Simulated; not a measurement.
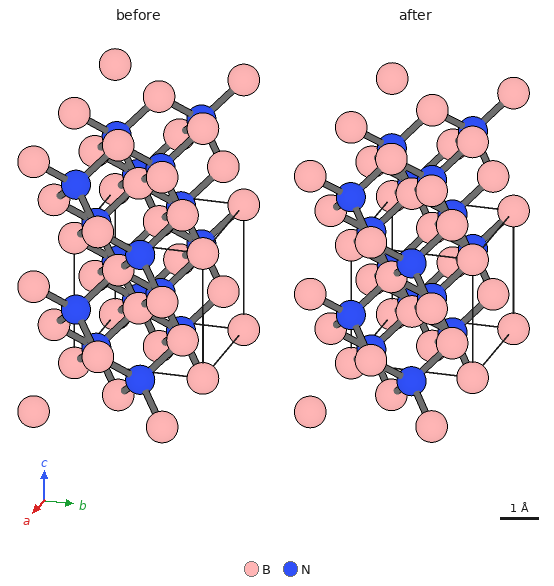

Left: a crystal of BN (set up in F-43m) in its unrelaxed database cell. Right: the same structure after one change, at the same scale. A ball-and-stick model of the conventional cell (4 times the calculation's cell), repeated 2 × 1 × 2 with one cell outlined, seen from a free direction. Lengths and directions refer to the drawn axes.

All numbers below come from DFT PBE, scalar-relativistic, plane waves, PAW. (plane-wave cutoff 420 eV; k-point mesh 12 × 12 × 12; occupations gaussian; smearing width 0.02 eV; no spin polarisation)

**What distinguishes the right structure from the left one?**

The cell is strained by +0.4 % along a and −5.6 % across it (volume −10.6 %), the atoms keeping their fractional coordinates. No relaxation follows.

**What does the change do?**

It costs 120 meV per atom. The pressure goes from −0.4 to 50.1 GPa. The principal stresses (compression positive) are 19.8 GPa along a and 65.3 GPa across it. All forces vanish by symmetry. The gap on the k-mesh goes from 4.46 to 3.97 eV. Some distances before and after: B–N 1.570 → 1.514 Å. The space group (tolerance 0.01 Å) goes from F-43m (No. 216) to I-4m2 (No. 119).

Run times: of two timed runs behind this (PBE single point; inputs of 2 atoms), the shorter took 1.3 s of wall time and the longer 2.3 s, on one thread of Arm Neoverse V1 (where recorded). Some hosts were shared with other jobs. The program was a development build.
